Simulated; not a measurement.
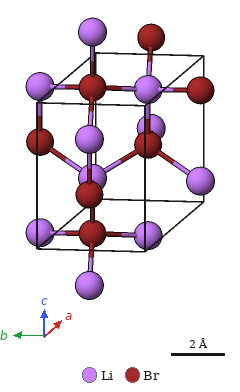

Starting structure of crystalline LiBr (built on the database_186 type). Style: ball-and-stick. Shown: the cell of the calculation, from a free direction.

Case: structure listed in a database for this formula (P6_3mc, No. 186).

The calculation used DFT PBE, scalar-relativistic, plane waves, PAW.

Input
```yaml
crystal:
  lattice:
    - [4.1398709784, 0.0, 0.0]
    - [-2.0699354892, 3.5852334357, 0.0]
    - [0.0, 0.0, 6.69329149]
  atoms:
    - { symbol: Li, position: [0.66666667, 0.33333333, 0.87687524] }
    - { symbol: Li, position: [0.33333333, 0.66666667, 0.37687524] }
    - { symbol: Br, position: [0.66666667, 0.33333333, 0.49812276] }
    - { symbol: Br, position: [0.33333333, 0.66666667, 0.99812276] }
basis:
  ecutwfc: 420
kpoints:
  mp_grid: { grid: [6, 6, 4] }
hamiltonian:
  xc: pbe
scf:
  occupations: { method: gaussian, width: 0.02 }
output:
  forces: true
  stress: true
  eigenvalues: true
relax:
  adjacent_minimum: "off"
  f_tol: 0.01
  max_steps: 80
  cell: { stress_tol: 0.05 }
```

Run as
```bash
dft run input.yaml --threads 1 --pin off --max-ram 2560MiB --backend cpu --events-out ev --progress --plain --runs-dir out
```

Predict the outcome.

After 2 accepted moves (3 points after the start) the energy has fallen by 6.9 meV per cell of the calculation. Largest force component: 0.0037 eV/Å at the start, 0.0003 eV/Å at the end. Pressure: 0.68 GPa at the start and 0.01 GPa at the end. At 1 point the geometry stayed and the basis and grid were re-selected for the new cell (energy shift of 0.1 meV per cell of the calculation at most each time). No atom moves by more than 0.005 Å relative to the cell. The volume changes by +3.3 %, with a = b 4.140 → 4.189 Å (+1.2 %), c 6.693 → 6.750 Å (+0.9 %). Near-neighbour distances that change, for instance: Li1–Br4 2.524 → 2.553 Å, Li1–Br3 2.535 → 2.559 Å. The space group stays P6_3mc (No. 186). The run took 11 s on 1 thread of Intel(R) Xeon(R) 6975P-C (Granite Rapids) (shared host), peak memory 0.39 GiB.

After the run, drawn alike:

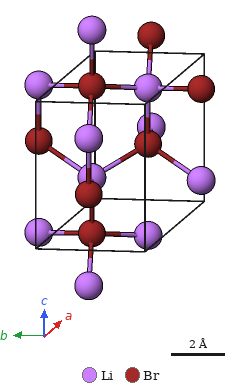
